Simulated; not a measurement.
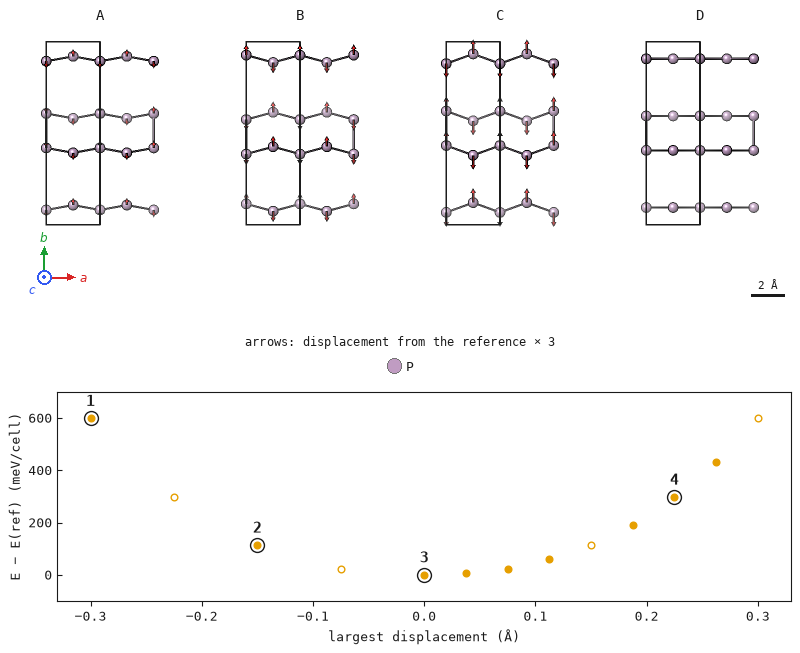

Energy scan for solid P (Cmce), in which a normal mode at the zone centre is frozen in with the cell fixed, the amplitude being the largest displacement of an atom. The frames are shuffled; the numbered points of the plot belong to them. Hollow markers are points alike by symmetry, not computed again. The picture is a ball-and-stick view of the conventional cell (2 times the calculation's cell), repeated 2 × 1 × 1 with one cell outlined, seen along the c axis. Red arrows: displacements from the reference. Lengths and directions refer to the drawn axes.

These are results of DFT PBE, scalar-relativistic, plane waves, PAW, not measurements. Set-up: plane-wave cutoff 420 eV; k-point mesh 10 × 10 × 8; occupations gaussian; smearing width 0.03 eV; no spin polarisation. Energies (free energies at the smearing named) are counted from the relaxed crystal.

Question: Which frame belongs to which numbered point?

Answer: Point 1 is frame C (the amplitude −0.30 Å, 598 meV/cell); 2 is frame A (the amplitude −0.15 Å, 114 meV/cell); 3 is frame D (the amplitude 0.00 Å, 0 meV/cell); 4 is frame B (the amplitude 0.225 Å, 297 meV/cell). The harmonic wavenumber of the mode is 123 cm⁻¹, a stable vibration. The lowest computed point lies at the amplitude 0.00 Å (0 meV/cell). The well is symmetric. At the highest point the shortest interatomic distance is 2.26 Å, against 2.23 Å in the reference. The distortion takes the space group from Cmce to Cmc2_1.

Wall time of the runs, where recorded: PBE single point (9 runs, 4 atoms), 11 to 23 s each; PBE phonon run, 5.9 min. They ran on 2 threads of AMD EPYC (Zen 3). Launch command: `dft run input.yaml --threads 2 --pin off --max-ram 5120MiB --backend cpu --events-out ev --progress --plain --runs-dir out`. This isn't a like-for-like benchmark. The hosts were shared, and the program was a development build.
